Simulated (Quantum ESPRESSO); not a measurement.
## A series of single points on FeS$_{2}$

System: FeS$_{2}$ (Pnnm, 6 atoms in the cell).
Method: Kohn-Sham DFT of a periodic cell, LDA, GBRV 1.5 LDA, spin-polarised (Quantum ESPRESSO 7.5).

The 7 runs differ only in the geometry, by an even scaling of the cell at fixed fractional positions. The structure derives from an entry of the Crystallography Open Database.

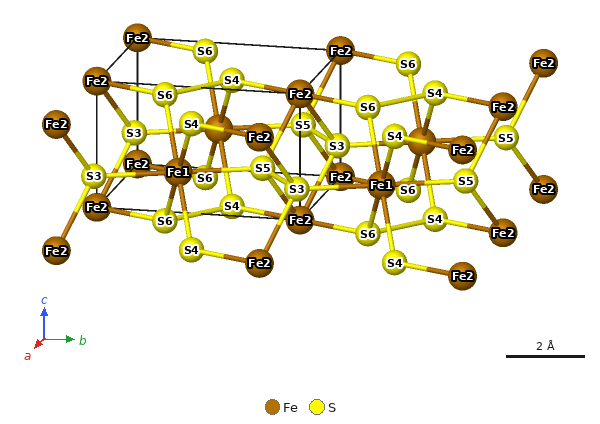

Figure 1. The structure of run 4 (ball-and-stick view of the cell of the calculation, repeated 2 × 2 × 1, seen slightly off an axis; atoms are numbered from 1 in the order of the input). An atom can appear more than once, as a periodic image.

**Input of run 4**
```
&CONTROL
  calculation = 'scf'
  prefix = 'pwscf'
  outdir = './tmp'
  pseudo_dir = './pseudo'
  tstress = .true.
  disk_io = 'nowf'
/
&SYSTEM
  ibrav = 0
  nat = 6
  ntyp = 2
  ecutwfc = 56
  ecutrho = 448
  nbnd = 41
  occupations = 'smearing'
  smearing = 'fd'
  degauss = 0.00367493
  nspin = 2
  starting_magnetization(1) = 0.1875
  starting_magnetization(2) = 0
/
&ELECTRONS
  conv_thr = 1.2d-09
  electron_maxstep = 120
  mixing_beta = 0.3
/
ATOMIC_SPECIES
Fe    55.8450 fe_lda_v1.5.uspp.F.UPF
S     32.0600 s_lda_v1.4.uspp.F.UPF
CELL_PARAMETERS angstrom
   4.4400000000    0.0000000000    0.0000000000
   0.0000000000    5.3900000000    0.0000000000
   0.0000000000    0.0000000000    3.3700000000
ATOMIC_POSITIONS crystal
Fe     0.5000000000    0.5000000000    0.5000000000
Fe     0.0000000000    0.0000000000    0.0000000000
S      0.7030000000    0.1250000000    0.5000000000
S      0.7970000000    0.6250000000    0.0000000000
S      0.2970000000    0.8750000000    0.5000000000
S      0.2030000000    0.3750000000    0.0000000000
K_POINTS automatic
3 3 4 0 0 0
```

Command:
```bash
OMP_NUM_THREADS=1 mpirun -n 2 pw.x -nk 2 -in pw.in > pw.out
```

Run 6 differs from it as follows:
```diff
-   4.4400000000    0.0000000000    0.0000000000
-   0.0000000000    5.3900000000    0.0000000000
-   0.0000000000    0.0000000000    3.3700000000
+   4.4984277530    0.0000000000    0.0000000000
+   0.0000000000    5.4609291866    0.0000000000
+   0.0000000000    0.0000000000    3.4143471909
```

**Results, with one run withheld**

| run | volume per atom (Å³) | free energy per atom, from the lowest run given (meV) | pressure (GPa) | gap on the mesh (eV) |
| --- | --- | --- | --- | --- |
| 1 | 12.635 | 0.00 | 0.88 | 1.10 |
| 2 | 12.904 | 1.76 | −2.95 | 1.05 |
| 3 | 13.173 | 9.64 | −6.40 | 1.00 |
| 4 | 13.442 | 22.95 | −9.45 | 0.94 |
| 5 | 13.710 | 41.07 | −12.12 | 0.88 |
| 6 | 13.979 | ? | ? | ? |
| 7 | 14.248 | 89.58 | −16.66 | 0.78 |

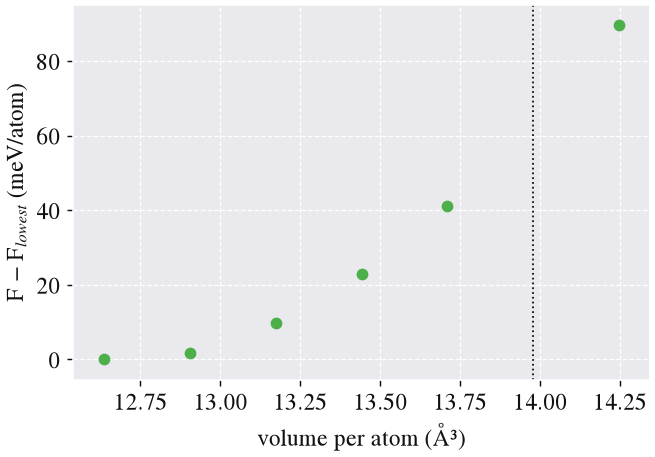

Figure 2. Free energy per atom of the runs given; the dotted line marks run 6.

What should run 6 give?

A cubic polynomial in V^(−2/3) (the Birch–Murnaghan form), fitted to the 6 runs given, misses them by at most 0.03 meV per atom. With x = V^(−2/3) − 0.17783 Å⁻², it reads F = 17.061 − 5804.5 x + 4.8208e+05 x² + 1.0959e+06 x³ (meV per atom). At run 6 it gives 63.44 meV per atom, and the run itself gives 63.44. The slope of the fit gives a pressure −dF/dV of −14.50 GPa there, and the run prints −14.51 GPa. The fit has its minimum at 12.698 Å³ per atom, where V d²F/dV² gives 190 GPa. Cell shape and fractional positions are held, so this is the stiffness under even scaling; the relaxed bulk modulus wasn't computed. The gap on the mesh goes, without turning, from 1.10 eV in run 1 to 0.78 eV in run 7; run 6 has 0.83 eV. These are gaps of this functional on this mesh, which can miss the band edges; they aren't the measured gap.

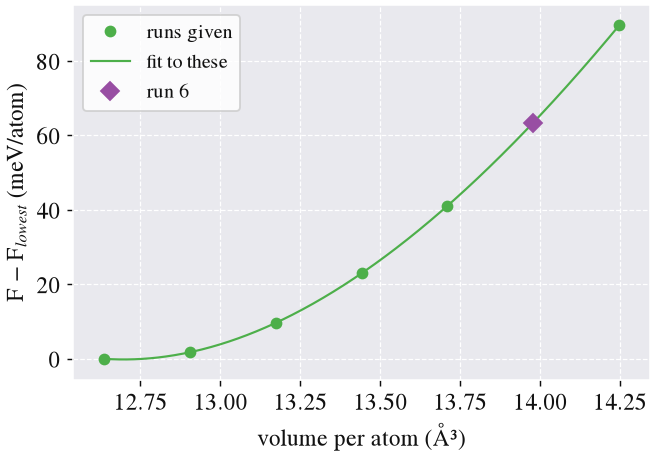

Figure 3. The fit and the withheld run.

**Some lines of the output (run 6)**
```
[...]
     total energy              =    -597.29903116 Ry
     total energy              =    -597.30324796 Ry
     total energy              =    -597.30354240 Ry
     total energy              =    -597.30381854 Ry
     total energy              =    -597.30382931 Ry
     total energy              =    -597.30383257 Ry
     total energy              =    -597.30383393 Ry
     total energy              =    -597.30383417 Ry
     total energy              =    -597.30383388 Ry
     the Fermi energy is    12.0642 ev
!    total energy              =    -597.30383389 Ry
     The total energy is F=E-TS. E is the sum of the following terms:
     Computing stress (Cartesian axis) and pressure
          total   stress  (Ry/bohr**3)                   (kbar)     P=     -145.14
```

Notes: Points of doubt noted for this run: coarse mesh. Semilocal DFT without U tends to delocalise the d electrons of such compounds and to underestimate the gap.

Cost: 7 timed runs behind this (LDA single point; inputs of 6 atoms) needed 66 to 92 s of wall time each (median 80 s), on 2 MPI ranks of Intel Xeon Platinum 8259CL (Skylake/Cascade Lake). The hosts were shared, so the times are rough.
